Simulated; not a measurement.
## What a change does: single-point calculation on CoCu$_{2}$SnS$_{4}$

System: CoCu$_{2}$SnS$_{4}$ (8 atoms in the cell, total charge +1).
Method of run 1: DFT, PBE, plane waves, PAW, no spin polarisation.

The structure derives from an entry of the Crystallography Open Database. Text and figures count atoms from 1; the logs count them from 0 in places.

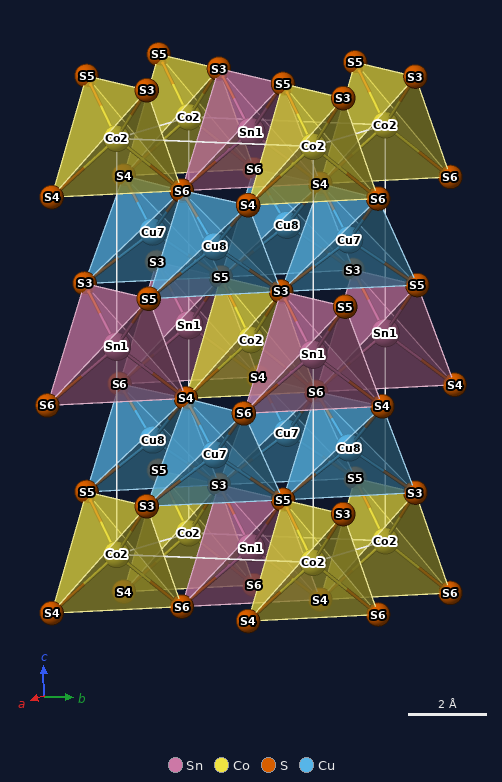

The input geometry (polyhedral view of the cell 2 times as large as that of the calculation, set on its symmetry axes, seen slightly off an axis; polyhedra are completed across the faces of the cell; atoms are numbered from 1 in the order of the input).

## The input, run 1
```yaml
crystal:
  lattice:
    - [0.0, 5.434341, 0.0]
    - [5.434341, 0.0, 0.0]
    - [2.71717, 2.71717, -5.433233]
  atoms:
    - { symbol: Sn, position: [0.5, 0.5, 0.0] }
    - { symbol: Co, position: [0.0, 0.0, 0.0] }
    - { symbol: S, position: [0.3753, 0.3753, 0.7336] }
    - { symbol: S, position: [0.6247, 0.1089, 0.2664] }
    - { symbol: S, position: [0.8911, 0.8911, 0.7336] }
    - { symbol: S, position: [0.1089, 0.6247, 0.2664] }
    - { symbol: Cu, position: [0.75, 0.25, 0.5] }
    - { symbol: Cu, position: [0.25, 0.75, 0.5] }
  symmetry: { tolerance: 0.0003 }
kpoints:
  mp_grid: { grid: [4, 4, 4], shift: [0, 0, 0] }
magnetization:
  spin_polarized: false
scf:
  occupations: { method: fermi_dirac, width: 0.15 }
hamiltonian:
  pseudopotentials: { kind: paw }
  xc: pbe
total_charge: 1
basis:
  ecutwfc: 420
output:
  forces: true
  stress: true
  eigenvalues: true
```

Launched with:
```bash
dft run input.yaml --threads 1 --pin off --max-ram 2560MiB --backend cpu --events-out ev --progress --plain --runs-dir out
```

Hardware: 1 thread of an Arm (aarch64) CPU, shared host.

## Output, shortened to warnings, some set-up lines, iterations and results (run 1)
```
Basis set: ecut = 420 eV, 3083 PW (Γ), exchange–correlation on 80×80×90 points (8 copies of the dense FFT grid, shifted against one another)
Symmetry: 8 space group operations
k-points: 13 of 64 (time reversal used)
Initial density: superposition of atomic densities (neutral atoms scaled as one to the charged cell's electrons: chi_scale 0, normalization atom), corrected by the library's trained network
[...]
SCF iter   1: F=—  HF=-28022.479126 eV  |F-HF|=—  |Δ(HF+E_count)|=         —  Δρ=1.51e-1  dr2=2.81e1  ethr=1.77e-3  ⟨swp⟩=6.8  Hψ=3031  notcnv=0  defer=10
SCF iter   2: F=—  HF=-28021.825914 eV  |F-HF|=—  |Δ(HF+E_count)|=   6.53e-1  Δρ=2.03e-1  dr2=5.55e1  ethr=1.77e-3  ⟨swp⟩=3.0  Hψ=1833  notcnv=0  defer=32
SCF iter   3: F=—  HF=-28018.837589 eV  |F-HF|=—  |Δ(HF+E_count)|=    2.99e0  Δρ=2.63e-2  dr2=9.81e-1  ethr=1.77e-3  ⟨swp⟩=2.7  Hψ=1615  notcnv=0  defer=9
SCF iter   4: F=—  HF=-28018.908749 eV  |F-HF|=—  |Δ(HF+E_count)|=   7.12e-2  Δρ=1.78e-2  dr2=4.00e-1  ethr=1.07e-3  ⟨swp⟩=2.5  Hψ=1502  notcnv=0  defer=17
SCF iter   5: F=—  HF=-28018.904886 eV  |F-HF|=—  |Δ(HF+E_count)|=   3.86e-3  Δρ=7.29e-3  dr2=5.56e-2  ethr=4.35e-4  ⟨swp⟩=2.0  Hψ=1065  notcnv=0  defer=17
SCF iter   6: F=—  HF=-28018.919521 eV  |F-HF|=—  |Δ(HF+E_count)|=   1.46e-2  Δρ=2.41e-3  dr2=5.52e-3  ethr=6.04e-5  ⟨swp⟩=1.4  Hψ=866  notcnv=0  defer=15
SCF iter   7: F=—  HF=-28018.920151 eV  |F-HF|=—  |Δ(HF+E_count)|=   6.30e-4  Δρ=5.96e-4  dr2=5.26e-4  ethr=6.00e-6  ⟨swp⟩=1.4  Hψ=750  notcnv=0  defer=15
SCF iter   8: F=—  HF=-28018.920264 eV  |F-HF|=—  |Δ(HF+E_count)|=   1.13e-4  Δρ=5.26e-4  dr2=4.07e-4  ethr=5.72e-7  ⟨swp⟩=1.0  Hψ=726  notcnv=0  defer=15
SCF iter   9: F=—  HF=-28018.920278 eV  |F-HF|=—  |Δ(HF+E_count)|=   1.40e-5  Δρ=1.72e-4  dr2=4.57e-5  ethr=4.43e-7  ⟨swp⟩=1.0  Hψ=726  notcnv=0  defer=15
SCF iter  10: F=—  HF=-28018.920245 eV  |F-HF|=—  |Δ(HF+E_count)|=   3.33e-5  Δρ=3.58e-5  dr2=1.37e-6  ethr=4.97e-8  ⟨swp⟩=1.1  Hψ=727  notcnv=0  defer=15
SCF iter  11: F=—  HF=-28018.920245 eV  |F-HF|=—  |Δ(HF+E_count)|=   1.52e-7  Δρ=3.61e-5  dr2=1.83e-6  ethr=1.49e-9  ⟨swp⟩=2.0  Hψ=1006  notcnv=0  defer=15
SCF iter  12: F=—  HF=-28018.920245 eV  |F-HF|=—  |Δ(HF+E_count)|=   5.72e-8  Δρ=1.02e-5  dr2=1.57e-7  ethr=1.49e-9  ⟨swp⟩=1.0  Hψ=726  notcnv=0  defer=15
SCF iter  13: F=-28018.920245 eV  HF=-28018.920245 eV  |F-HF|=2.51e-8  |Δ(HF+E_count)|=   1.87e-9  Δρ=4.67e-6  dr2=2.83e-8  ethr=1.09e-10  ⟨swp⟩=9.9  Hψ=2640  notcnv=0
SCF 1 converged in 13 iterations: F = -28018.920245 eV  dr2 = 2.83e-8
SCF converged after 13 iterations
Free energy (F): -28018.920245 eV
Harris-Foulkes:  -28018.920245 eV  (|F-HF|=2.51e-8)
Internal energy: -28018.351265 eV  (E = F + TS)
E sigma→0 (E₀):  -28018.635755 eV
Entropy (-TS):   -0.568980 eV (-71.123 meV/atom)
Fermi energy:    7.798817 eV
--- Per-component energies (eV) ---
  E_band       = -1559.925420
  E_kinetic    = 1642.466095
  E_local      = -17112.984092  (includes V_loc(G=0)·N_el)
  E_nonlocal   = 1324.017412
  E_hartree    = 7612.403735
  E_xc         = -1091.779225
  E_vxc        = -859.590131  (∫ρ·V_xc dr)
  E_paw        = -11385.185775  (= ΣΔE_a)
  E_vpaw       = -1778.656485  (= ΣTr[D̂ρ^β])
  E_aug_tail   = 0.000628  (compensation charges beyond the density's cutoff)
  E_ewald      = -9007.290042
  E_smearing   = -0.568980  (= −TS)
  E_closure    = 0.000000  (closes the sum)
  E_deformation_potential = 13.782528  (in the stress; not in F)
  Σ components = -28018.920245   (vs F -28018.920245, Δ=0.00e0)
--- Forces (eV/Å), atoms counted from 1 ---
  atom   1  Sn    -0.00000000    -0.00000000    -0.00000000
  atom   2  Co     0.00000000     0.00000000    -0.00000000
  atom   3  S     -0.84410509    -0.84410509    -0.32524428
  atom   4  S     -0.84410506     0.84410509     0.32524436
  atom   5  S      0.84410506     0.84410506    -0.32524444
  atom   6  S      0.84410509    -0.84410506     0.32524436
  atom   7  Cu    -0.00000000    -0.00000000     0.00000000
  atom   8  Cu    -0.00000000     0.00000000    -0.00000000
  max |Σ_I F_I| component: 2.58e-16 eV/Å
--- Stress (GPa, compression-positive) ---
       -1.869135      -0.000000      -0.000000
       -0.000000      -1.869135      -0.000000
       -0.000000      -0.000000      -2.546031
  P = ⅓ Tr σ = -2.0948 GPa (-20.948 kbar)
```

Run 2 used a changed input.

## The two runs side by side

| quantity | run 1 | run 2 |
| --- | --- | --- |
| outcome | converged | converged |
| free energy per atom (eV) | −3502.3650 | −3502.3467 |
| energy per atom, smearing taken to zero (eV) | −3502.3295 | −3502.3275 |
| pressure (GPa) | −2.09 | −2.26 |
| largest force (eV/Å) | 1.237 | 1.274 |
| SCF iterations | 13 | 13 |
| irreducible k-points | 13 | 13 |
| plane waves at Γ | 3083 | 3083 |
| wall time (shared host) | 15 s | 16 s |

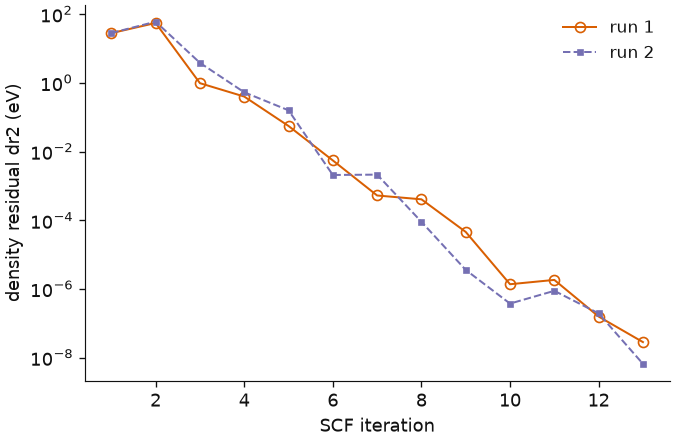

Convergence of the two runs: density residual dr2 against the SCF iteration. Run 1 takes 13 iterations in all, and run 2 takes 13.

What was changed in the input?

The change (lines with − go, lines with + come):
```diff
-  occupations: { method: fermi_dirac, width: 0.15 }
+  occupations: { method: fermi_dirac, width: 0.1063 }
```

The energy of run 2 (smearing taken to zero) is 1.9 meV per atom higher, which measures how much it depends on this numerical setting. The pressure goes from −2.09 to −2.26 GPa. The largest force goes from 1.237 to 1.274 eV/Å. The free energy holds the term −TS of the smearing, so it falls as the width grows. The number of SCF iterations is the same.

## Output, shortened to warnings, some set-up lines, iterations and results (run 2)
```
Basis set: ecut = 420 eV, 3083 PW (Γ), exchange–correlation on 80×80×90 points (8 copies of the dense FFT grid, shifted against one another)
Symmetry: 8 space group operations
k-points: 13 of 64 (time reversal used)
Initial density: superposition of atomic densities (neutral atoms scaled as one to the charged cell's electrons: chi_scale 0, normalization atom), corrected by the library's trained network
[...]
SCF iter   1: F=—  HF=-28022.362262 eV  |F-HF|=—  |Δ(HF+E_count)|=         —  Δρ=1.51e-1  dr2=2.83e1  ethr=1.77e-3  ⟨swp⟩=6.3  Hψ=2928  notcnv=0  defer=14
SCF iter   2: F=—  HF=-28021.886109 eV  |F-HF|=—  |Δ(HF+E_count)|=   4.76e-1  Δρ=2.12e-1  dr2=6.06e1  ethr=1.77e-3  ⟨swp⟩=3.1  Hψ=1794  notcnv=0  defer=33  recentre
SCF iter   3: F=—  HF=-28019.168117 eV  |F-HF|=—  |Δ(HF+E_count)|=    2.72e0  Δρ=5.53e-2  dr2=3.84e0  ethr=1.77e-3  ⟨swp⟩=3.3  Hψ=1815  notcnv=0  defer=24
SCF iter   4: F=—  HF=-28018.796936 eV  |F-HF|=—  |Δ(HF+E_count)|=   3.71e-1  Δρ=1.90e-2  dr2=5.32e-1  ethr=1.77e-3  ⟨swp⟩=2.0  Hψ=1115  notcnv=0  defer=31
SCF iter   5: F=—  HF=-28018.770650 eV  |F-HF|=—  |Δ(HF+E_count)|=   2.63e-2  Δρ=1.09e-2  dr2=1.59e-1  ethr=5.78e-4  ⟨swp⟩=2.0  Hψ=984  notcnv=0  defer=31
SCF iter   6: F=—  HF=-28018.773593 eV  |F-HF|=—  |Δ(HF+E_count)|=   2.94e-3  Δρ=1.88e-3  dr2=2.08e-3  ethr=1.73e-4  ⟨swp⟩=2.2  Hψ=888  notcnv=0  defer=26
SCF iter   7: F=—  HF=-28018.773730 eV  |F-HF|=—  |Δ(HF+E_count)|=   1.37e-4  Δρ=1.26e-3  dr2=2.13e-3  ethr=2.27e-6  ⟨swp⟩=2.0  Hψ=1282  notcnv=0  defer=26
SCF iter   8: F=—  HF=-28018.773759 eV  |F-HF|=—  |Δ(HF+E_count)|=   2.86e-5  Δρ=2.56e-4  dr2=9.01e-5  ethr=2.27e-6  ⟨swp⟩=1.0  Hψ=702  notcnv=0  defer=26
SCF iter   9: F=—  HF=-28018.773780 eV  |F-HF|=—  |Δ(HF+E_count)|=   2.11e-5  Δρ=5.20e-5  dr2=3.58e-6  ethr=9.79e-8  ⟨swp⟩=2.3  Hψ=895  notcnv=0  defer=26
SCF iter  10: F=—  HF=-28018.773781 eV  |F-HF|=—  |Δ(HF+E_count)|=   1.70e-6  Δρ=1.91e-5  dr2=3.74e-7  ethr=3.89e-9  ⟨swp⟩=2.0  Hψ=1018  notcnv=0  defer=26
SCF iter  11: F=—  HF=-28018.773782 eV  |F-HF|=—  |Δ(HF+E_count)|=   1.26e-7  Δρ=2.40e-5  dr2=8.80e-7  ethr=1.09e-10  ⟨swp⟩=12.0  Hψ=3289  notcnv=0
SCF iter  12: F=—  HF=-28018.773782 eV  |F-HF|=—  |Δ(HF+E_count)|=   1.95e-8  Δρ=1.15e-5  dr2=1.94e-7  ethr=4.06e-10  ⟨swp⟩=1.0  Hψ=702  notcnv=0
SCF iter  13: F=-28018.773782 eV  HF=-28018.773782 eV  |F-HF|=6.22e-9  |Δ(HF+E_count)|=   4.94e-9  Δρ=2.12e-6  dr2=6.59e-9  ethr=1.09e-10  ⟨swp⟩=3.5  Hψ=1987  notcnv=0
SCF 1 converged in 13 iterations: F = -28018.773782 eV  dr2 = 6.59e-9
SCF converged after 13 iterations
Free energy (F): -28018.773782 eV
Harris-Foulkes:  -28018.773782 eV  (|F-HF|=6.22e-9)
Internal energy: -28018.466981 eV  (E = F + TS)
E sigma→0 (E₀):  -28018.620381 eV
Entropy (-TS):   -0.306801 eV (-38.350 meV/atom)
Fermi energy:    7.799514 eV
--- Per-component energies (eV) ---
  E_band       = -1559.631622
  E_kinetic    = 1642.406550
  E_local      = -17113.440899  (includes V_loc(G=0)·N_el)
  E_nonlocal   = 1323.990652
  E_hartree    = 7612.868990
  E_xc         = -1091.773197
  E_vxc        = -859.582482  (∫ρ·V_xc dr)
  E_paw        = -11385.229662  (= ΣΔE_a)
  E_vpaw       = -1778.749220  (= ΣTr[D̂ρ^β])
  E_aug_tail   = 0.000628  (compensation charges beyond the density's cutoff)
  E_ewald      = -9007.290042
  E_smearing   = -0.306801  (= −TS)
  E_closure    = 0.000000  (closes the sum)
  E_deformation_potential = 13.782528  (in the stress; not in F)
  Σ components = -28018.773782   (vs F -28018.773782, Δ=0.00e0)
--- Forces (eV/Å), atoms counted from 1 ---
  atom   1  Sn     0.00000000    -0.00000000    -0.00000000
  atom   2  Co     0.00000000    -0.00000000    -0.00000000
  atom   3  S     -0.87017921    -0.87017921    -0.32857736
  atom   4  S     -0.87017918     0.87017921     0.32857744
  atom   5  S      0.87017918     0.87017918    -0.32857752
  atom   6  S      0.87017921    -0.87017918     0.32857744
  atom   7  Cu    -0.00000000    -0.00000000     0.00000000
  atom   8  Cu    -0.00000000    -0.00000000     0.00000000
  max |Σ_I F_I| component: 1.04e-16 eV/Å
--- Stress (GPa, compression-positive) ---
       -2.028315      -0.000000      -0.000000
       -0.000000      -2.028315      -0.000000
       -0.000000      -0.000000      -2.723071
  P = ⅓ Tr σ = -2.2599 GPa (-22.599 kbar)
```

For both runs: The run has no spin polarisation, so a magnetic state may lie lower.
